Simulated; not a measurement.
Run report: Mo, geometry relaxation (part 2 of 2)

The same run, continued: Mo (slab, 6 atoms in the cell); DFT PBE, scalar-relativistic, plane waves, PAW, PAW set soft_1, no spin polarisation; cutoff 420 eV, 9×9×1 k-mesh, Gaussian smearing of 0.1 eV. The structure derives from an entry of the Crystallography Open Database. The input holds or restrains some coordinates.

Geometry of the input (Å; fractional positions):
```
4.4696  0.0000  0.0000
-2.2348  3.8708  0.0000
0.0000  0.0000  18.5617
Mo 0.6667  0.3333  0.3771
Mo 0.3333  0.6667  0.4263
Mo 0.0000  0.0000  0.4754
Mo 0.6667  0.3333  0.5246
Mo 0.3333  0.6667  0.5737
Mo 0.0000  0.0000  0.6229
```

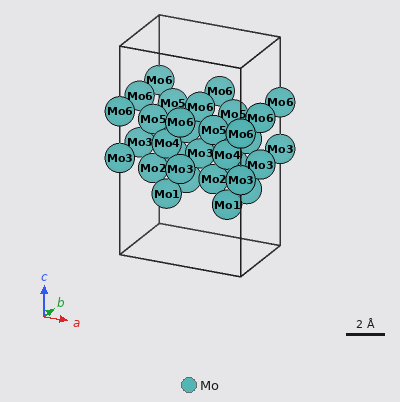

The geometry at step 2 of the log (spheres-only view of the 2 × 2 repeat of the cell, with the vacuum cut short, seen slightly off an axis; atoms are numbered from 1 in the order of the input).

The program's output, continued
```
SCF iter   1: F=—  HF=-29729.494110 eV  |F-HF|=—  |Δ(HF+E_count)|=         —  Δρ=1.42e-2  dr2=2.25e0  ethr=3.01e-3  p=-0.017 e·Å  D=-9.45e-3 V/Å  ΔV_dip=0.18 eV  dr2_dipole=3.44e-1  V_vac-E_F(+/−)=3.88/3.70 eV  ⟨swp⟩=1.0  Hψ=2095  notcnv=0  defer=22
efield: sawtooth ramp at fractional position 0.9800 (handed on by an earlier solve), width 0.0400; the density the first Hamiltonian is built on has a dipole p = -0.017 e·Å; the dipole correction subtracts the counter field D = -9.45e-3 V/Å, which shifts the + side's vacuum level by +0.18 eV against the − side's; the planar-averaged density in the ramp window peaks in size at 4.0e-6 e/Å³
preconditioner: auto → LDOS  [metal: Δε(μ)=0.057 eV  Ē_g=3.611 eV  σ=0.100 eV  W_gap=0.31  n_scr=66 (ndim 8)  ℏωp=12.4 eV  f_vac=0.592  D(μ)=8.16/eV (n_scr^D=66)  β→1.0]
SCF iter   2: F=—  HF=-29729.405923 eV  |F-HF|=—  |Δ(HF+E_count)|=   8.82e-2  Δρ=6.72e-3  dr2=3.58e-1  ethr=2.68e-3  p=-0.019 e·Å  D=-1.05e-2 V/Å  ΔV_dip=0.19 eV  dr2_dipole=1.46e-3  V_vac-E_F(+/−)=3.84/3.65 eV  ⟨swp⟩=2.4  Hψ=844  notcnv=0  defer=22
SCF iter   3: F=—  HF=-29729.383226 eV  |F-HF|=—  |Δ(HF+E_count)|=   2.27e-2  Δρ=3.13e-3  dr2=1.07e-1  ethr=4.26e-4  p=-0.020 e·Å  D=-1.11e-2 V/Å  ΔV_dip=0.21 eV  dr2_dipole=9.40e-3  V_vac-E_F(+/−)=3.86/3.65 eV  ⟨swp⟩=2.8  Hψ=1018  notcnv=0  defer=25
SCF iter   4: F=—  HF=-29729.375486 eV  |F-HF|=—  |Δ(HF+E_count)|=   7.74e-3  Δρ=8.68e-4  dr2=8.77e-3  ethr=1.27e-4  p=-0.020 e·Å  D=-1.14e-2 V/Å  ΔV_dip=0.21 eV  dr2_dipole=7.70e-4  V_vac-E_F(+/−)=3.85/3.64 eV  ⟨swp⟩=2.1  Hψ=736  notcnv=0  defer=23
SCF iter   5: F=—  HF=-29729.375128 eV  |F-HF|=—  |Δ(HF+E_count)|=   3.58e-4  Δρ=2.21e-4  dr2=6.15e-4  ethr=1.04e-5  p=-0.021 e·Å  D=-1.19e-2 V/Å  ΔV_dip=0.22 eV  dr2_dipole=6.88e-5  V_vac-E_F(+/−)=3.85/3.63 eV  ⟨swp⟩=2.0  Hψ=798  notcnv=0  defer=23
SCF iter   6: F=—  HF=-29729.375118 eV  |F-HF|=—  |Δ(HF+E_count)|=   1.07e-5  Δρ=7.20e-5  dr2=4.08e-5  ethr=7.32e-7  p=-0.022 e·Å  D=-1.21e-2 V/Å  ΔV_dip=0.23 eV  dr2_dipole=9.93e-7  V_vac-E_F(+/−)=3.85/3.62 eV  ⟨swp⟩=2.2  Hψ=922  notcnv=0  defer=23
SCF iter   7: F=-29729.375121 eV  HF=-29729.375122 eV  |F-HF|=4.33e-7  |Δ(HF+E_count)|=   3.81e-6  Δρ=1.99e-5  dr2=3.16e-6  ethr=4.38e-8  p=-0.022 e·Å  D=-1.23e-2 V/Å  ΔV_dip=0.23 eV  dr2_dipole=1.67e-7  V_vac-E_F(+/−)=3.85/3.62 eV  ⟨swp⟩=23.2  Hψ=6877  notcnv=0
SCF 3 converged in 7 iterations: F = -29729.375121 eV  dr2 = 3.16e-6
  Residual-converged pass: ⟨swp⟩=1.1  Hψ=661  notcnv=0  max |occ|·‖R‖ = 7.0e-9 eV (tolerance 1.0e-8 eV)  dr2=3.16e-6  dr2_onsite=3.99e-8  max |Δocc| = 3.4e-12
relax step   3: F+E_penalty+E_count = -29729.37512120 eV  Δ(F+E_penalty+E_count) = -6.646e-2 eV  max|allowed force component| = 6.908e-1 eV/Å  Δτ_max = 0.1793 Å  (7 SCF iters, dr2 threshold 3.68e-5 eV, accepted)
SCF iter   1: F=—  HF=-29729.403765 eV  |F-HF|=—  |Δ(HF+E_count)|=         —  Δρ=4.07e-3  dr2=1.44e-1  ethr=2.09e-3  p=-0.022 e·Å  D=-1.23e-2 V/Å  ΔV_dip=0.23 eV  dr2_dipole=1.07e-2  V_vac-E_F(+/−)=3.85/3.62 eV  ⟨swp⟩=2.8  Hψ=989  notcnv=0  defer=18
efield: sawtooth ramp at fractional position 0.9800 (handed on by an earlier solve), width 0.0400; the density the first Hamiltonian is built on has a dipole p = -0.022 e·Å; the dipole correction subtracts the counter field D = -1.23e-2 V/Å, which shifts the + side's vacuum level by +0.23 eV against the − side's; the planar-averaged density in the ramp window peaks in size at 3.0e-6 e/Å³
preconditioner: auto → LDOS  [metal: Δε(μ)=0.042 eV  Ē_g=3.537 eV  σ=0.100 eV  W_gap=0.23  n_scr=66 (ndim 8)  ℏωp=12.4 eV  f_vac=0.590  D(μ)=9.17/eV (n_scr^D=66)  β→1.0]
SCF iter   2: F=—  HF=-29729.397554 eV  |F-HF|=—  |Δ(HF+E_count)|=   6.21e-3  Δρ=1.40e-3  dr2=1.32e-2  ethr=1.72e-4  p=-0.020 e·Å  D=-1.14e-2 V/Å  ΔV_dip=0.21 eV  dr2_dipole=7.82e-4  V_vac-E_F(+/−)=3.86/3.64 eV  ⟨swp⟩=1.6  Hψ=749  notcnv=0  defer=18
SCF iter   3: F=—  HF=-29729.397028 eV  |F-HF|=—  |Δ(HF+E_count)|=   5.26e-4  Δρ=6.65e-4  dr2=4.68e-3  ethr=1.57e-5  p=-0.020 e·Å  D=-1.14e-2 V/Å  ΔV_dip=0.21 eV  dr2_dipole=4.26e-4  V_vac-E_F(+/−)=3.86/3.65 eV  ⟨swp⟩=4.0  Hψ=1305  notcnv=0  defer=18
SCF iter   4: F=—  HF=-29729.396697 eV  |F-HF|=—  |Δ(HF+E_count)|=   3.31e-4  Δρ=2.29e-4  dr2=5.11e-4  ethr=5.57e-6  p=-0.020 e·Å  D=-1.13e-2 V/Å  ΔV_dip=0.21 eV  dr2_dipole=4.09e-5  V_vac-E_F(+/−)=3.86/3.65 eV  ⟨swp⟩=2.3  Hψ=811  notcnv=0  defer=18
SCF iter   5: F=-29729.396650 eV  HF=-29729.396677 eV  |F-HF|=2.71e-5  |Δ(HF+E_count)|=   2.01e-5  Δρ=4.81e-5  dr2=3.28e-5  ethr=9.04e-8  p=-0.020 e·Å  D=-1.12e-2 V/Å  ΔV_dip=0.21 eV  dr2_dipole=1.68e-6  V_vac-E_F(+/−)=3.86/3.66 eV  ⟨swp⟩=20.8  Hψ=6713  notcnv=0
SCF 4 converged in 5 iterations: F = -29729.396650 eV  dr2 = 3.28e-5
relax step   4: F+E_penalty+E_count = -29729.39665000 eV  Δ(F+E_penalty+E_count) = -2.153e-2 eV  max|allowed force component| = 1.086e-1 eV/Å  Δτ_max = 0.0558 Å  (5 SCF iters, dr2 threshold 7.59e-5 eV, accepted)
SCF iter   1: F=—  HF=-29729.397405 eV  |F-HF|=—  |Δ(HF+E_count)|=         —  Δρ=6.17e-4  dr2=1.60e-3  ethr=4.76e-5  p=-0.020 e·Å  D=-1.12e-2 V/Å  ΔV_dip=0.21 eV  dr2_dipole=1.62e-4  V_vac-E_F(+/−)=3.86/3.66 eV  ⟨swp⟩=1.9  Hψ=886  notcnv=0
efield: sawtooth ramp at fractional position 0.9800 (handed on by an earlier solve), width 0.0400; the density the first Hamiltonian is built on has a dipole p = -0.020 e·Å; the dipole correction subtracts the counter field D = -1.12e-2 V/Å, which shifts the + side's vacuum level by +0.21 eV against the − side's; the planar-averaged density in the ramp window peaks in size at 3.0e-6 e/Å³
preconditioner: auto → LDOS  [metal: Δε(μ)=0.044 eV  Ē_g=3.546 eV  σ=0.100 eV  W_gap=0.24  n_scr=66 (ndim 8)  ℏωp=12.4 eV  f_vac=0.590  D(μ)=9.25/eV (n_scr^D=66)  β→1.0]
SCF iter   2: F=—  HF=-29729.397346 eV  |F-HF|=—  |Δ(HF+E_count)|=   5.91e-5  Δρ=2.71e-4  dr2=4.06e-4  ethr=1.91e-6  p=-0.020 e·Å  D=-1.10e-2 V/Å  ΔV_dip=0.20 eV  dr2_dipole=1.31e-6  V_vac-E_F(+/−)=3.87/3.66 eV  ⟨swp⟩=2.0  Hψ=928  notcnv=0
SCF iter   3: F=—  HF=-29729.397321 eV  |F-HF|=—  |Δ(HF+E_count)|=   2.52e-5  Δρ=1.30e-4  dr2=1.22e-4  ethr=4.83e-7  p=-0.020 e·Å  D=-1.10e-2 V/Å  ΔV_dip=0.20 eV  dr2_dipole=3.57e-6  V_vac-E_F(+/−)=3.87/3.67 eV  ⟨swp⟩=3.1  Hψ=1260  notcnv=0
SCF iter   4: F=—  HF=-29729.397311 eV  |F-HF|=—  |Δ(HF+E_count)|=   1.03e-5  Δρ=4.68e-5  dr2=1.37e-5  ethr=1.46e-7  p=-0.019 e·Å  D=-1.10e-2 V/Å  ΔV_dip=0.20 eV  dr2_dipole=3.13e-8  V_vac-E_F(+/−)=3.87/3.67 eV  ⟨swp⟩=2.2  Hψ=715  notcnv=0
SCF iter   5: F=—  HF=-29729.397485 eV  |F-HF|=—  |Δ(HF+E_count)|=   1.74e-4  Δρ=1.06e-5  dr2=1.41e-6  ethr=1.63e-8  p=-0.019 e·Å  D=-1.10e-2 V/Å  ΔV_dip=0.20 eV  dr2_dipole=2.24e-8  V_vac-E_F(+/−)=3.87/3.67 eV  ⟨swp⟩=2.3  Hψ=907  notcnv=0
SCF iter   6: F=—  HF=-29729.397485 eV  |F-HF|=—  |Δ(HF+E_count)|=   1.95e-7  Δρ=4.29e-6  dr2=1.36e-7  ethr=1.68e-9  p=-0.019 e·Å  D=-1.09e-2 V/Å  ΔV_dip=0.20 eV  dr2_dipole=4.59e-10  V_vac-E_F(+/−)=3.88/3.67 eV  ⟨swp⟩=2.0  Hψ=847  notcnv=0
SCF iter   7: F=-29729.397485 eV  HF=-29729.397485 eV  |F-HF|=3.79e-9  |Δ(HF+E_count)|=   1.79e-8  Δρ=1.68e-6  dr2=2.32e-8  ethr=1.19e-10  p=-0.019 e·Å  D=-1.09e-2 V/Å  ΔV_dip=0.20 eV  dr2_dipole=3.13e-10  V_vac-E_F(+/−)=3.88/3.67 eV  ⟨swp⟩=17.4  Hψ=5048  notcnv=0
SCF 5 converged in 7 iterations: F = -29729.397485 eV  dr2 = 2.32e-8
relax step   5: F+E_penalty+E_count = -29729.39748543 eV  Δ(F+E_penalty+E_count) = -8.354e-4 eV  max|allowed force component| = 2.143e-2 eV/Å  Δτ_max = 0.0066 Å  (7 SCF iters, accepted)
WARN: The output density's exchange-correlation potential varies sharply where the density is thin. Do not read a vacuum level from v_tot or v_xc, or from such a field of the output density. On a cell that repeats whose density bears no net charge and no dipole along the vacuum's axis use v_es (v_loc + v_h of the components); under efield.dipole_correction with no amplitude use v_es + v_field, which holds any external_charges[].barrier, or the levels of the report's work_function block, which leave it out; under a non-zero efield.amplitude the vacuum is tilted and has no level; on a cell that repeats and bears such a dipole with no correction it is tilted too, and efield.dipole_correction with no amplitude gives each side of its ramp a level where efield: is served; in a cell that repeats whose density bears a net charge (total_charge, or a fill off its count) it is curved and has none; of a slab under crystal.periodic whose density bears no net charge use v_es, which has a level on each side, short of where the two are joined; of another it falls or rises all the way out and has none; of a slab beside external_charges read slab_vacuum_level instead, which it has where they leave it neutral. The grid or the basis barely resolves most such structure, and the values can differ between equally converged runs; as a rule a tighter scf.convergence.dr2_threshold does not remove it. Where the density itself ripples (under the LDA too) a higher basis.ecutwfc lessens it. The files hold the spikes' plane waves up to the density's cutoff. Files: v_tot_of_output_density and the like, and their columns of v_z.tsv (output.write_potential); v_xc_of_output_density and the like, and their columns of v_comp_z.tsv (output.write_potential_components). Measured: with its Gaussian average of σ = 0.25 Å subtracted twice, the exchange-correlation potential is over 0.1 eV at 387 of the grid points where the equally averaged density (valence and model cores) is under 1e-3 e/Å³, and 0.546 eV at the most among them, at an averaged density of 1.0e-7 e/Å³. The input density's (outcome.potential() and, of a run that writes arrays, v_tot and v_xc) is over 0.1 eV, so measured, at 5 points of its own thin density, 0.161 eV at the most. See output.write_potential in the manual, Limitations
SCF converged after 7 iterations
Free energy (F): -29729.397485 eV
Harris-Foulkes:  -29729.397485 eV  (|F-HF|=3.79e-9)
Internal energy: -29729.351263 eV  (E = F + TS)
E sigma→0 (E₀):  -29729.374374 eV
Entropy (-TS):   -0.046223 eV (-7.704 meV/atom)
Fermi energy:    3.530117 eV
Dipole field:    D = -0.010916 V/Å  (p = -0.019373 e·Å, saw-weighted, corrected)
Work function:   Φ+ = 3.8763 eV   Φ− = 3.6737 eV
Levels:          The Fermi level and band energies are counted from a zero that moves with the ramp; work functions are not
--- Per-component energies (eV) ---
  E_band       = -1779.546091
  E_kinetic    = 2525.183349
  E_local      = -64216.974785  (includes V_loc(G=0)·N_el)
  E_nonlocal   = 898.864570
  E_hartree    = 30641.342693
  E_xc         = -1048.864004
  E_vxc        = -1306.604891  (∫ρ·V_xc dr)
  E_paw        = -19273.612732  (= ΣΔE_a)
  E_vpaw       = -962.642444  (= ΣTr[D̂ρ^β])
  E_aug_tail   = 0.000303  (compensation charges beyond the density's cutoff)
  E_efield     = 0.000106  (sawtooth field / dipole correction)
  E_vefield    = -0.085892  (∫n·V_field dr)
  E_ewald      = 20744.709238
  E_smearing   = -0.046223  (= −TS)
  E_closure    = -0.000000  (closes the sum)
  Σ components = -29729.397485   (vs F -29729.397485, Δ=0.00e0)
--- Forces (eV/Å), atoms counted from 1 ---
  atom   1  Mo     0.00000000     0.00000000     1.55493894
  atom   2  Mo     0.00000000     0.00000000    -0.17600417
  atom   3  Mo    -0.00000000    -0.00000000    -1.36437569
  atom   4  Mo    -0.00000000    -0.00000000    -0.02142870
  atom   5  Mo    -0.00000000    -0.00000000    -0.00566058
  atom   6  Mo    -0.00000000     0.00000000     0.01250456
  max |Σ_I F_I| component: 2.56e-5 eV/Å
--- Band table (eV; the first three rows and the last of 12) ---
  k-point 0: bands = ["-57.6290", "-57.4007", "-57.3520", "-57.3124", "-57.1700", "-57.1037", "-32.0976", "-31.9582", "-31.9582", "-31.9117", "-31.8415", "-31.8415", "-31.7255", "-31.5796", "-31.5796", "-31.2701", "-31.2701", "-31.1696", "-31.0820", "-30.9754", "-30.9754", "-30.8875", "-30.8875", "-30.8808", "-2.5223", "-1.1554", "-1.1554", "-0.1568", "0.5801", "0.5801", "0.9038", "0.9038", "0.9072", "1.0529", "1.6074", "1.6074", "1.8041", "2.2950", "2.2950", "2.3170", "2.3170", "2.5417", "3.4628", "4.6751", "4.6751", "4.7944", "4.7944", "5.0629", "5.2620", "5.2620", "5.6244"]
  k-point 1: bands = ["-57.6194", "-57.4004", "-57.3554", "-57.3121", "-57.1725", "-57.1085", "-32.1159", "-32.0353", "-32.0088", "-31.9228", "-31.7765", "-31.7605", "-31.7318", "-31.5736", "-31.5470", "-31.2627", "-31.2546", "-31.1687", "-31.0871", "-30.9954", "-30.9754", "-30.9142", "-30.8866", "-30.8720", "-2.3641", "-1.0680", "-1.0595", "-0.2357", "0.4117", "0.5090", "0.6471", "0.8251", "0.9710", "1.1419", "1.6250", "1.6931", "1.9745", "2.1993", "2.3525", "2.5095", "2.5487", "2.6350", "3.5396", "4.5086", "4.5331", "4.7939", "4.8235", "5.1092", "5.2016", "5.2892", "5.5894"]
  k-point 2: bands = ["-57.5924", "-57.4034", "-57.3643", "-57.3093", "-57.1791", "-57.1211", "-32.1707", "-32.1376", "-32.0341", "-31.9298", "-31.7759", "-31.7290", "-31.6196", "-31.5318", "-31.4621", "-31.2589", "-31.2460", "-31.1812", "-31.0807", "-31.0543", "-30.9766", "-30.9474", "-30.8842", "-30.8623", "-1.9313", "-0.8744", "-0.7802", "-0.4028", "0.0764", "0.4285", "0.4554", "0.7905", "1.0534", "1.1647", "1.6074", "1.7081", "1.9247", "2.2019", "2.4543", "2.8720", "2.8774", "3.2362", "3.6881", "4.1643", "4.2972", "4.7750", "4.8962", "4.9943", "5.0291", "5.1728", "5.4976"]
  k-point 11: bands = ["-57.4672", "-57.4599", "-57.4057", "-57.2838", "-57.2011", "-57.1551", "-32.2663", "-32.1868", "-32.0389", "-31.8694", "-31.8626", "-31.7718", "-31.5704", "-31.4542", "-31.3475", "-31.2553", "-31.2349", "-31.1489", "-31.1441", "-31.0289", "-30.9883", "-30.9391", "-30.9174", "-30.8392", "-0.7540", "-0.6532", "-0.5608", "-0.2769", "-0.1717", "-0.0663", "1.0993", "1.1426", "1.1647", "1.3809", "1.5162", "1.6424", "2.3106", "2.3323", "2.4952", "2.8774", "2.9628", "3.3343", "3.7406", "4.0928", "4.1768", "4.2240", "4.4909", "4.5208", "4.8159", "4.8924", "5.1590"]
--- Relaxed structure (5 steps of the walk, 5 accepted, 0 SCFs on fresh bases) ---
  F+E_penalty+E_count = -29729.39748543 eV   max|allowed force component| = 2.143e-2 eV/Å
  atoms:
    - { symbol: Mo, position: [0.6666666666666666, 0.33333333333333326, 0.37711976779999995] }
    - { symbol: Mo, position: [0.33333333333333326, 0.6666666666666666, 0.42627186069999995] }
    - { symbol: Mo, position: [0.0, 0.0, 0.47542395359999995] }
    - { symbol: Mo, position: [0.6666666666666666, 0.33333333333333326, 0.5202445077125858] }
    - { symbol: Mo, position: [0.33333333333333326, 0.6666666666666666, 0.5639865971334728] }
    - { symbol: Mo, position: [-2.5019703481096437e-18, -2.501970348128302e-18, 0.6066007413145597] }
```

Trajectory as extended XYZ (Å, eV, eV/Å), 5 frames, from step=1 to step=5
```
6
Lattice="4.4696 0.0000 0.0000 -2.2348 3.8708 0.0000 0.0000 0.0000 18.5617" Properties=species:S:1:pos:R:3:forces:R:3 step=1 energy=-29729.01063
Mo    2.2348    1.2903    7.0000    0.0000   0.0000   1.9227
Mo    0.0000    2.5805    7.9123    0.0000   0.0000   0.4954
Mo    0.0000    0.0000    8.8247    0.0000   0.0000  -0.0294
Mo    2.2348    1.2903    9.7370    0.0000   0.0000   0.0293
Mo    0.0000    2.5805   10.6494    0.0000   0.0000  -0.4954
Mo    0.0000    0.0000   11.5617    0.0000   0.0000  -1.9228
6
Lattice="4.4696 0.0000 0.0000 -2.2348 3.8708 0.0000 0.0000 0.0000 18.5617" Properties=species:S:1:pos:R:3:forces:R:3 step=2 energy=-29729.30867
Mo    2.2348    1.2903    7.0000    0.0000   0.0000   1.6939
Mo    0.0000    2.5805    7.9123    0.0000   0.0000   0.4471
Mo    0.0000    0.0000    8.8247    0.0000   0.0000  -0.6153
Mo    2.2348    1.2903    9.7310    0.0000   0.0000  -0.1369
Mo    0.0000    2.5805   10.5860    0.0000   0.0000  -0.7671
Mo    0.0000    0.0000   11.3657    0.0000   0.0000  -0.6254
6
Lattice="4.4696 0.0000 0.0000 -2.2348 3.8708 0.0000 0.0000 0.0000 18.5617" Properties=species:S:1:pos:R:3:forces:R:3 step=3 energy=-29729.37512
Mo    2.2348    1.2903    7.0000    0.0000   0.0000   1.5637
Mo    0.0000    2.5805    7.9123    0.0000   0.0000  -0.5580
Mo    0.0000    0.0000    8.8247    0.0000   0.0000  -1.6709
Mo    2.2348    1.2903    9.6577    0.0000   0.0000  -0.1419
Mo    0.0000    2.5805   10.4068    0.0000   0.0000   0.6908
Mo    0.0000    0.0000   11.2316    0.0000   0.0000   0.1161
6
Lattice="4.4696 0.0000 0.0000 -2.2348 3.8708 0.0000 0.0000 0.0000 18.5617" Properties=species:S:1:pos:R:3:forces:R:3 step=4 energy=-29729.39665
Mo    2.2348    1.2903    7.0000    0.0000   0.0000   1.5775
Mo    0.0000    2.5805    7.9123    0.0000   0.0000  -0.2096
Mo    0.0000    0.0000    8.8247    0.0000   0.0000  -1.3260
Mo    2.2348    1.2903    9.6630    0.0000   0.0000  -0.0526
Mo    0.0000    2.5805   10.4626    0.0000   0.0000   0.1086
Mo    0.0000    0.0000   11.2662    0.0000   0.0000  -0.0941
6
Lattice="4.4696 0.0000 0.0000 -2.2348 3.8708 0.0000 0.0000 0.0000 18.5617" Properties=species:S:1:pos:R:3:forces:R:3 step=5 energy=-29729.39749
Mo    2.2348    1.2903    7.0000    0.0000   0.0000   1.5549
Mo    0.0000    2.5805    7.9123    0.0000   0.0000  -0.1760
Mo    0.0000    0.0000    8.8247    0.0000   0.0000  -1.3644
Mo    2.2348    1.2903    9.6566    0.0000   0.0000  -0.0214
Mo    0.0000    2.5805   10.4686    0.0000   0.0000  -0.0057
Mo    0.0000    0.0000   11.2596    0.0000   0.0000   0.0125
```

Summary

- outcome: converged under the restraints of the input
- electrons treated: 84
- free energy: −29729.3975 eV
- work function, top face: 3.88 eV
- work function, bottom face: 3.67 eV
- Fermi energy: 3.530 eV
- gap on the k-point mesh: none (metallic)
- final volume: 321.13 Å³
- work function (upper face): 3.88 eV
- largest force (length of the vector) at the end, held atoms and coordinates included: 1.555 eV/Å
- hardware: 2 threads of Arm Neoverse N1, 98 GiB of memory available, shared host
- wall time: 1.9 min (CPU time 3.6 min)
- peak memory: 0.58 GiB

Remarks

The program warns: the exchange-correlation potential is rough where the density is thin.
